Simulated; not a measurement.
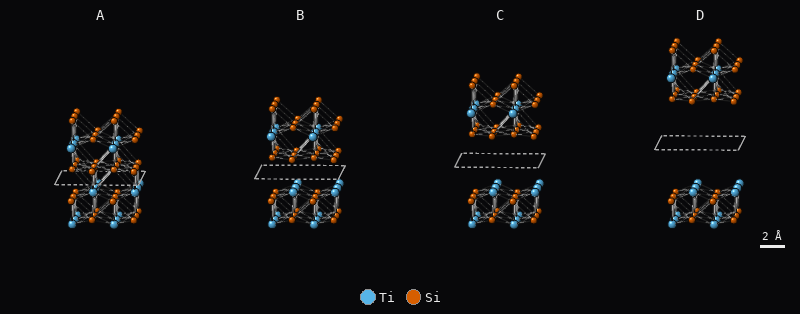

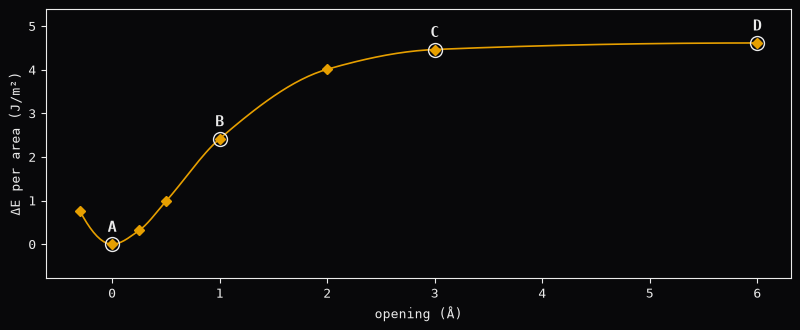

A crystal of TiSi$_{2}$ (Cmcm): the crystal is pulled apart rigidly along the normal of the (0 −1 0) plane of the conventional cell, at a cut between a plane of Ti below and one of Si above, 1.96 Å apart. One cut stands in each cell, which starts 13.3 Å high; nothing is relaxed, and the dashed outline marks the cut. The lettered frames are marked on the plot. The picture is a ball-and-stick view of the layers on both sides of the cut, seen from the side, nearly along the cut plane.

Method: DFT PBEsol, scalar-relativistic, plane waves, PAW. (plane-wave cutoff 420 eV; k-point mesh 13 × 13 × 4; occupations gaussian; smearing width 0.15 eV; no spin polarisation). Energies (free energies at the smearing named) are counted from the relaxed crystal.

Describe the profile.

At the widest opening, 6.00 Å, the energy has risen by 4.616 J/m², where the curve has levelled off: this is the ideal work of separation, the sum of the two unrelaxed surface energies of a slab 13.3 Å thick. The steepest rise lies between 0.50 Å and 1.00 Å, with a mean traction of about 29 GPa. Pressing the cut together by 0.30 Å costs 0.762 J/m².

Run times: 8 of the runs behind this (PBEsol single point; inputs of 12 atoms) took 32 s to 1.9 min of wall time each (median 59 s), on 2 threads of Arm Neoverse V2. Launch command: `dft run input.yaml --threads 2 --pin off --max-ram 5120MiB --backend cpu --events-out ev --progress --plain --runs-dir out`. The hosts were shared, and the program was a development build.
